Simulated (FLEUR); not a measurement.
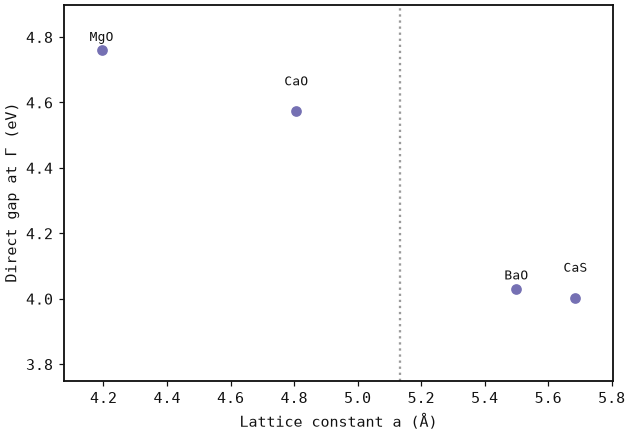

Direct gap at Γ, for five rocksalt crystals against the lattice constant, each in its database cell. All by FLEUR with PBEsol, without spin-orbit coupling, no moments; potentials: all-electron.

```
compound  a (Å)    k mesh  Γ (eV)  smallest gap found (eV)
     MgO  4.194  11×11×11    4.76                     4.76
     CaO  4.807  10×10×10    4.57                     3.55
     BaO  5.500     8×8×8    4.03                     1.86
     CaS  5.686     8×8×8    4.00                     2.23
```

SrO (a = 5.133 Å, dotted line) is left out. Estimate its value at Γ.

Answer. A straight line through the other values at Γ gives 4.29 eV. The run gives 3.89 eV at Γ, so the line misses by 0.41 eV: a straight line in the lattice constant doesn't capture this level.

Does the value at Γ follow the lattice constant?

Answer. Loosely: it tends to fall by about 0.6 eV per Å (correlation −0.87). More than one element changes from compound to compound, so size isn't the only cause. The lowest value is 3.89 eV (SrO) and the highest 4.76 eV (MgO).

LDA, GGA and most meta-GGA functionals understate gaps. MgO and CaO: the cell is a database's computed one. BaO: spin-orbit coupling is left out, which matters for Ba. The cells aren't all at rest for this functional, so they lie at different pressures. In CaO, SrO, BaO and CaS the smallest gap is indirect or lies off these points.

Wall-clock times with 2 atoms in the input: PBEsol single point (4 runs), 20 to 50 s each; PBEsol band structure, 29 s. They ran on one thread of various Arm Neoverse and Intel Xeon processors. Launch command of the longest: `inpgen -f crystal.txt -profile fastHighL; fleur_MPI`. This isn't a like-for-like benchmark. The hosts were shared, so the times are rough.
